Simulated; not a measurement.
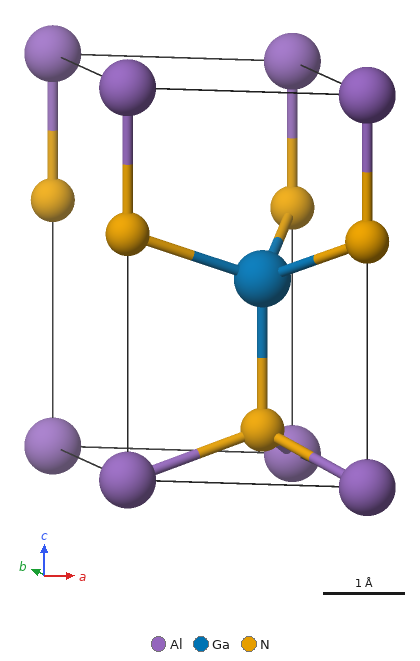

Lattice vibrations of solid AlGaN2 relaxed at 18 GPa, space group P3m1 (No. 156), at the zone centre. The picture is a ball-and-stick view of the cell of the calculation, seen slightly off an axis.

All numbers below come from DFT LDA, scalar-relativistic, plane waves, PAW. Settings: plane-wave cutoff 420 eV; k-point mesh 12 × 12 × 6; occupations fixed; target pressure 18 GPa; no spin polarisation.

Frequencies are those without the non-analytic (LO–TO) term.

List the optical modes.

Answer. The calculation's cell holds 4 atoms, so there are 9 optical modes, in 6 levels. The optical modes span 3E + 3A₁. No level is unstable.

```csv
level,symmetry,frequency (cm⁻¹),activity
1,E,179,infrared- and Raman-active
2,A₁,459,infrared- and Raman-active
3,E,646,infrared- and Raman-active
4,A₁,666,infrared- and Raman-active
5,E,732,infrared- and Raman-active
6,A₁,787,infrared- and Raman-active
```

The modes drawn as arrows (one member of each degenerate set):

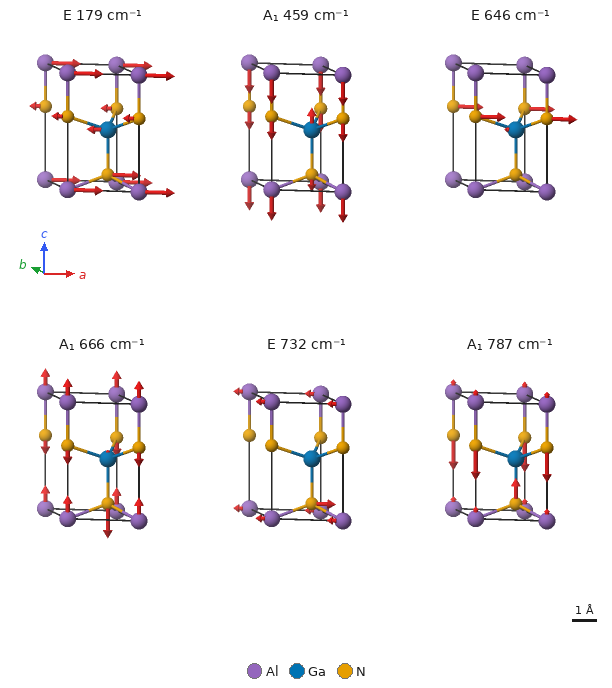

Cost: the LDA phonon run behind this needed 2.6 min on one thread of Intel Xeon 6975P-C (Granite Rapids), with a peak memory of 1.4 GiB. Launch command: `dft run input.yaml --threads 1 --pin off --max-ram 3072MiB --backend cpu --events-out ev --progress --plain --runs-dir out`. The host was shared, and the program was a development build.
